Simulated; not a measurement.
Consider KMgH₃.

Input

```
crystal:
  lattice:
    - [4.025, 0.0, 0.0]
    - [0.0, 4.025, 0.03521875]
    - [0.0, 0.03521875, 4.025]
  atoms:
    - { symbol: K, position: [0.0, 0.0, 0.0] }
    - { symbol: Mg, position: [0.5, 0.5, 0.5] }
    - { symbol: H, position: [0.0, 0.5, 0.5] }
    - { symbol: H, position: [0.5, 0.0, 0.5] }
    - { symbol: H, position: [0.5, 0.5, 0.0] }
basis:
  ecutwfc: 420
kpoints:
  mp_grid: { grid: [8, 8, 8] }
hamiltonian:
  xc: lda
scf:
  occupations: { method: gaussian, width: 0.05 }
output:
  forces: true
  stress: true
  eigenvalues: true
  write_density: true
  write_potential: true
  elf: true
  volumetric_format: npy
```

Launched as:

```sh
dft run input.yaml --threads 1 --pin off --max-ram 2560MiB --backend cpu --events-out ev --progress --plain --runs-dir out
```

Below, planes, directions and counts refer to the conventional cell (a = 5.64 Å, b = 5.74 Å, c = 4.03 Å, α = 90.00°, β = 90.00°, γ = 90.00°).

Space group Cmmm; changed on purpose from its base cell (strain +0.0175 x Voigt [0, 0, 0, 1, 0, 0], atoms carried along); computed pressure about −3 GPa in this cell.

Level of theory: DFT LDA, scalar-relativistic, plane waves, PAW.

Predict the valence pseudo-density and electron localisation function between the atoms.

Mg–H (2.01 Å): ρ is about 0.19 e/Å³ halfway; the ELF climbs to about 1 towards the hydrogen (a hydride-like H with a filled shell, bound largely ionically).
K–H (2.87 Å): the density is about 0.07 e/Å³ at the midpoint; the ELF climbs to about 1 towards the hydrogen; a hydride-like H with a filled shell, bound largely ionically.

Does the calculation give a band gap?

It is gapped, with a Kohn–Sham gap of 2.1 eV on the k-point mesh (the band edges may lie off the mesh, which would make the gap smaller).

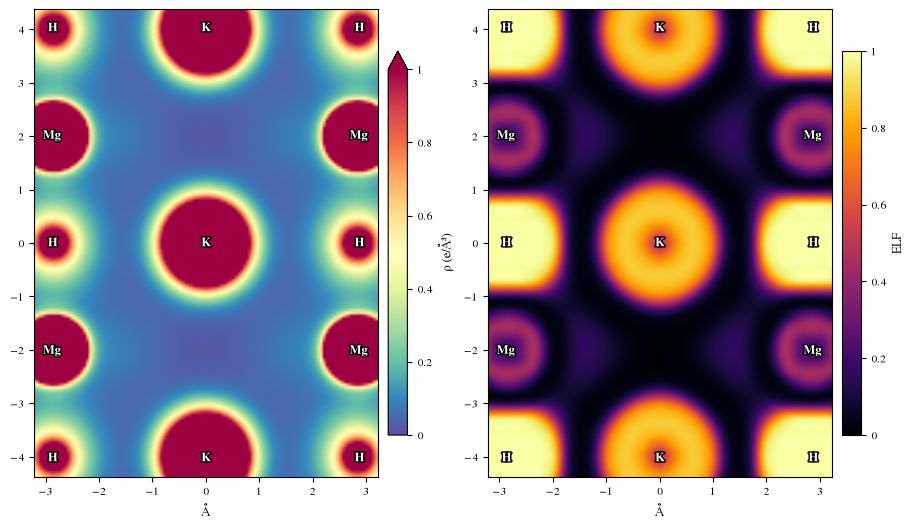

Computed valence pseudo-density and electron localisation function on the (100) plane of the conventional cell, in this order. 

The LDA single point behind this (5 atoms in its input) took 9.4 s (wall time) on one thread of Arm Neoverse V1, with a peak memory of 0.36 GiB. The host was shared with other jobs. The program was a development build.
